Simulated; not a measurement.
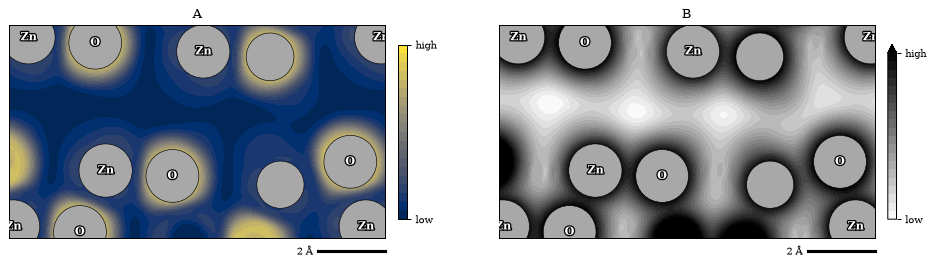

ZnO: 2 fields on the (11̄0) plane of the conventional cell, with unlabelled colour scales. Grey discs cover the atomic cores.

Space group P1; not relaxed (largest force 0.8 eV/Å); computed pressure about 4 GPa in this cell.

The calculation used DFT PBE, scalar-relativistic, plane waves, PAW.

**Match the panels to the quantities (electron localisation function and valence pseudo-density).**

Panel A: electron localisation function. Panel B: valence pseudo-density. From the grid: Zn–O (1.99 Å): ρ at the midpoint is about 0.59 e/Å³; the ELF peaks at about 0.85 in the valence shell of O, 0.6 Å from its nucleus, and is about 0.25 at the midpoint; no shared electron pair shows on this line.

Cost: the PBE single point behind this (8 atoms in its input) needed 27 s (wall time) on 2 threads of Arm Neoverse V2, with a peak memory of 0.6 GiB. The host was shared, so the time is rough. The program was a development build.
